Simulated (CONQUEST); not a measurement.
# K₂Se: 7 runs along one coordinate

System: K₂Se (Fm-3m, 6 atoms in the cell).
Method: Kohn-Sham DFT of a periodic cell, PBEsol, PseudoDojo NC PBEsol, no spin polarisation (CONQUEST 1.3).

The 7 runs differ only in the geometry, by an even scaling of the cell at fixed fractional positions. The structure derives from an entry of the Crystallography Open Database.

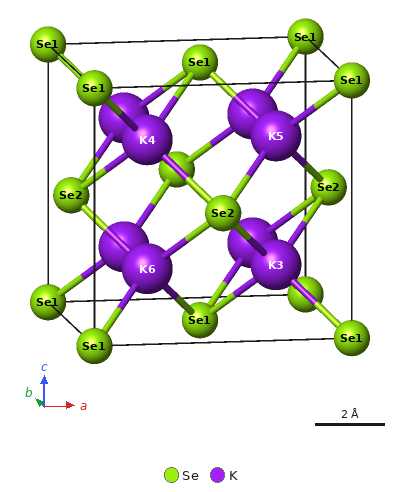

Figure 1. The structure of run 4 (ball-and-stick view of the cell 2 times as large as that of the calculation, set on its symmetry axes, seen slightly off an axis; atoms are numbered from 1 in the order of the input).

### Input of run 4
```
IO.Title K2Se
IO.Coordinates coords.dat
IO.FractionalAtomicCoords T
IO.Iprint 2
IO.Iprint_init 1
General.NumberOfSpecies 2
General.PseudopotentialType hamann
AtomMove.TypeOfRun static
AtomMove.FullStress T
Grid.PointsAlongX 60
Grid.PointsAlongY 60
Grid.PointsAlongZ 72
DM.SolutionMethod diagon
Diag.MPMesh T
Diag.GammaCentred T
Diag.MPMeshX 5
Diag.MPMeshY 5
Diag.MPMeshZ 4
Diag.kT 0.00183747
minE.SCTolerance 1e-6
SC.MaxIters 100
IO.AtomChargeOutput T
%block ChemicalSpeciesLabel
1 78.960 Se
2 39.100 K
%endblock
```

Command:
```bash
OMP_NUM_THREADS=1 Conquest
```

Lattice vectors (Å) and fractional positions of run 4:
```
   5.427752    0.000000    0.000000
   0.000000    5.427752    0.000000
   0.000000    0.000000    7.676000
Se  0.000000  0.000000  0.000000
Se  0.500000  0.500000  0.500000
K   0.000000  0.500000  0.250000
K   0.500000  0.000000  0.750000
K   0.000000  0.500000  0.750000
K   0.500000  0.000000  0.250000
```

Run 6 has the same physical settings and fractional positions; its lattice vectors (Å) are:
```
   5.499178    0.000000    0.000000
   0.000000    5.499178    0.000000
   0.000000    0.000000    7.777012
```

### Results, with one run withheld

| run | volume per atom (Å³) | free energy per atom, from the lowest run given (meV) | pressure (GPa) | gap on the mesh (eV) |
| --- | --- | --- | --- | --- |
| 1 | 35.428 | 3.23 | 0.72 | 2.26 |
| 2 | 36.182 | 0.67 | 0.28 | 2.21 |
| 3 | 36.936 | 0.00 | 0.04 | 2.16 |
| 4 | 37.690 | 1.32 | −0.48 | 2.11 |
| 5 | 38.444 | 3.90 | −0.58 | 2.07 |
| 6 | 39.197 | ? | ? | ? |
| 7 | 39.951 | 13.06 | −1.27 | 1.98 |

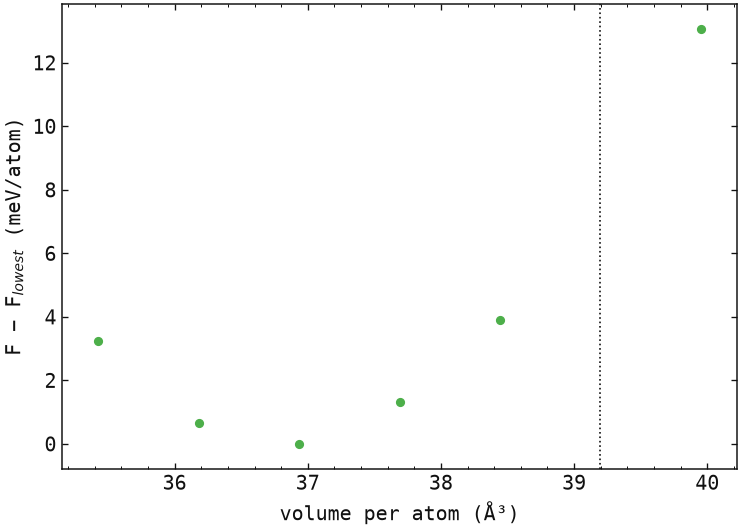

Figure 2. Free energy per atom of the runs given; the dotted line marks run 6.

What should run 6 give?

A cubic polynomial in V^(−2/3) (the Birch–Murnaghan form), fitted to the 6 runs given, misses them by at most 0.08 meV per atom. With x = V^(−2/3) − 0.08943 Å⁻², it reads F = 0.58537 − 1126.2 x + 5.6974e+05 x² + 6.4624e+06 x³ (meV per atom). At run 6 it gives 7.93 meV per atom, and the run itself gives 7.68. The slope of the fit gives a pressure −dF/dV of −0.98 GPa there, and the run prints −0.96 GPa. The fit has its minimum at 36.790 Å³ per atom, where V d²F/dV² gives 18.6 GPa: the bulk modulus at this level, since symmetry fixes the shape and the positions. The gap on the mesh goes, without turning, from 2.26 eV in run 1 to 1.98 eV in run 7; run 6 has 2.02 eV. These are gaps of this functional on this mesh, which can miss the band edges; they aren't the measured gap.

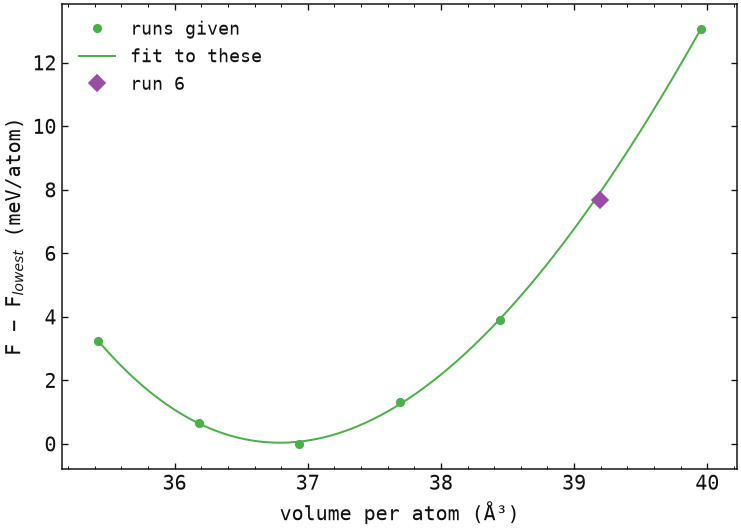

Figure 3. The fit and the withheld run.

### Some lines of the output (run 6)
```
[...]
      Using Fermi-Dirac smearing
          DFT Total Energy                 :      -362.336517043988920 Ha
          DFT Total Energy                 :      -362.399815493869141 Ha
          DFT Total Energy                 :      -362.405472059969043 Ha
          DFT Total Energy                 :      -362.405570860119951 Ha
          DFT Total Energy                 :      -362.405582685855791 Ha
          DFT Total Energy                 :      -362.405583398113663 Ha
          DFT Total Energy                 :      -362.405583654412851 Ha
      |* DFT total energy        =      -362.405583654412851 Ha
    force: Average pressure:     -0.96411487 GPa
```

Notes: With a small basis of atomic orbitals these values can differ much from converged plane-wave results.

Cost: 7 timed runs behind this (PBEsol equation of state) needed 3.9 to 5.5 min of wall time each (median 4.4 min), on one thread of Intel Xeon Platinum 8259CL (Skylake/Cascade Lake). The hosts were shared, so the times are rough.
